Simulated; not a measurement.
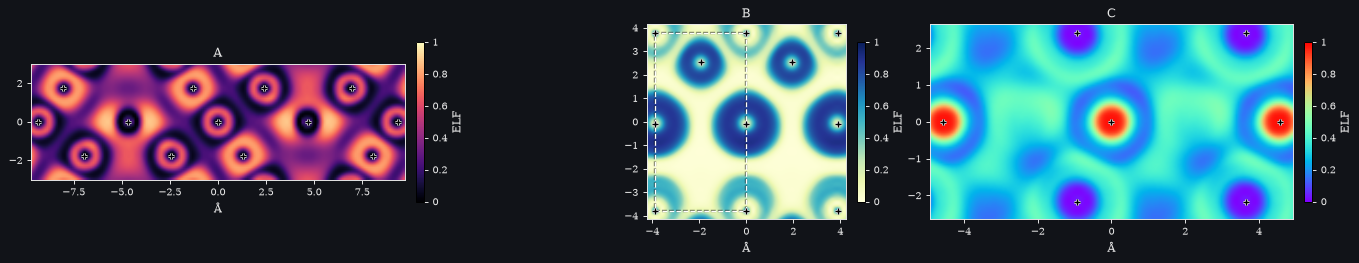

The electron localisation function of 3 systems, each on a plane through atoms (crosses mark nuclei in the plane).

Method: DFT r2SCAN, scalar-relativistic, plane waves, PAW.

System 1: CoGe, the (100) plane of the conventional cell. Space group P2₁3; a structure from a database of computed crystals, not necessarily the ambient phase; the program warned that a starting moment wasn't kept; spin-polarised, but the moments vanished.

```
Co Ge
1.0
     4.58004    0.00000    0.00000
     0.00000    4.58004    0.00000
     0.00000    0.00000    4.58004
Co Ge
4 4
Cartesian
  0.6247 0.6247 0.6247
  1.6653 3.9553 2.9147
  2.9147 1.6653 3.9553
  3.9553 2.9147 1.6653
  3.8454 3.8454 3.8454
  3.0247 0.7347 1.5553
  1.5553 3.0247 0.7347
  0.7347 1.5553 3.0247
```

System 2: Ti$_{3}$AlC$_{2}$, the (110) plane of the conventional cell. Space group P6₃/mmc; not relaxed (largest force 0.6 eV/Å); computed pressure about −3 GPa in this cell; computed without spin polarisation.

```yaml
crystal:
  lattice:
    - [3.07200, 0.00000, 0.00000]
    - [-1.53600, 2.66043, 0.00000]
    - [0.00000, 0.00000, 18.73000]
  atoms:
    - { symbol: Ti, position: [0.00000, 0.00000, 0.00000] }
    - { symbol: Ti, position: [0.00000, 0.00000, 0.50000] }
    - { symbol: Ti, position: [0.33333, 0.66667, 0.12900] }
    - { symbol: Ti, position: [0.66667, 0.33333, 0.62900] }
    - { symbol: Ti, position: [0.33333, 0.66667, 0.37100] }
    - { symbol: Ti, position: [0.66667, 0.33333, 0.87100] }
    - { symbol: Al, position: [0.00000, 0.00000, 0.25000] }
    - { symbol: Al, position: [0.00000, 0.00000, 0.75000] }
    - { symbol: C, position: [0.33333, 0.66667, 0.57010] }
    - { symbol: C, position: [0.66667, 0.33333, 0.07010] }
    - { symbol: C, position: [0.33333, 0.66667, 0.92990] }
    - { symbol: C, position: [0.66667, 0.33333, 0.42990] }
```

System 3: BiClO, the (010) plane of the conventional cell. Space group P4/nmm.

Q: Which map belongs to which system?

A: Panel A is system 2, Ti$_{3}$AlC$_{2}$: the plane holds Ti, Al and C. Ti–Al (2.88 Å): the ELF is about 0.50 at the midpoint. Panel B is system 3, BiClO: the plane holds Bi, Cl and O. Bi–O (2.32 Å): the ELF peaks at about 0.85 in the valence shell of O, 0.6 Å from its nucleus, and drops to about 0.20 between the two atoms: no localised pair shows between them. Panel C is system 1, CoGe: the plane holds Co and Ge. Co–Ge (2.37 Å): the ELF is about 0.40 at the midpoint.

Wall times: r2SCAN single point (12 atoms), 46 s; r2SCAN cell relaxation (2 runs, 6 to 8 atoms), 2.2 to 6.3 min each. They ran on 2 threads of Intel Xeon Platinum 8375C (Ice Lake) or Intel Xeon at 2.5 GHz (Skylake/Cascade Lake). Launch command: `dft run input.yaml --threads 2 --pin off --max-ram 5120MiB --backend cpu --events-out ev --progress --plain --runs-dir out`. The times give a sense of scale, and aren't a controlled comparison. The hosts were shared with other jobs. The program was a development build.
